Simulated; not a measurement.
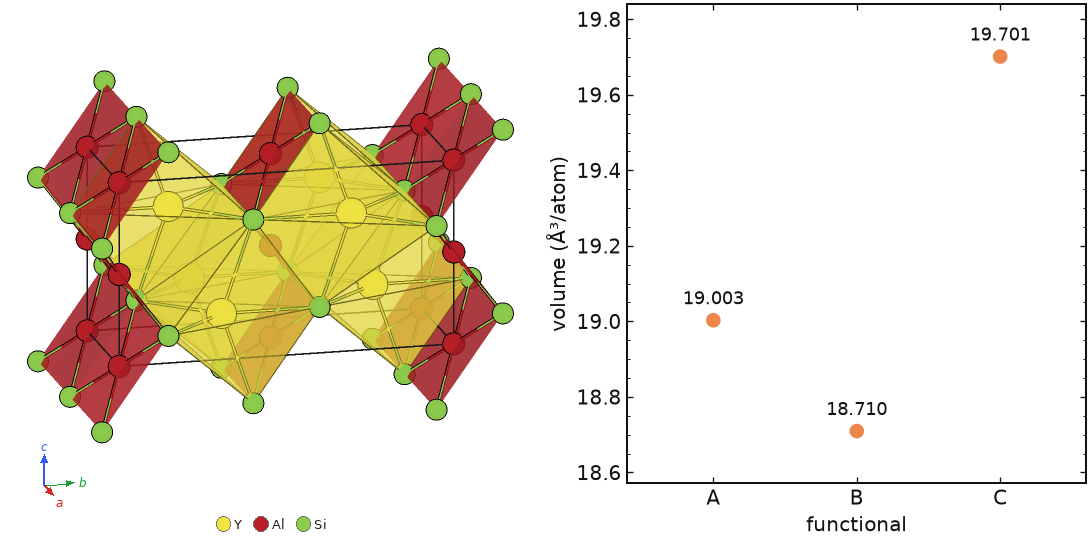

The picture above shows the volume by functional for YAlSi, space group Cmcm (No. 63). The labels are replaced by letters. In alphabetical order the cases are: LDA; PBE; PBE+D3(BJ). The conventional cell is drawn beside the plot.

Cell as given: a = 5.523 Å, b = 5.523 Å, c = 5.708 Å, α = 90.00°, β = 90.00°, γ = 137.60°; 6 atoms.

How it was computed, with an electronic-structure code: volume and cell lengths of one structure relaxed by several density functionals; plane waves with PAW datasets, Γ-centred k mesh. All runs: no spin polarisation.

occupations Gaussian; smearing width 0.1 eV.

The space group named is that of the starting cell.

Which letter stands for which functional?

A: PBE+D3(BJ) (19.0 Å³/atom); B: LDA (18.7 Å³/atom); C: PBE (19.7 Å³/atom).

Time and hardware: 3 of the runs behind this (inputs of 6 atoms) took 67 to 89 s of wall time each, on one thread of Intel Xeon Platinum 8124M (Skylake/Cascade Lake). The hosts were shared with other jobs. The program was a development build.
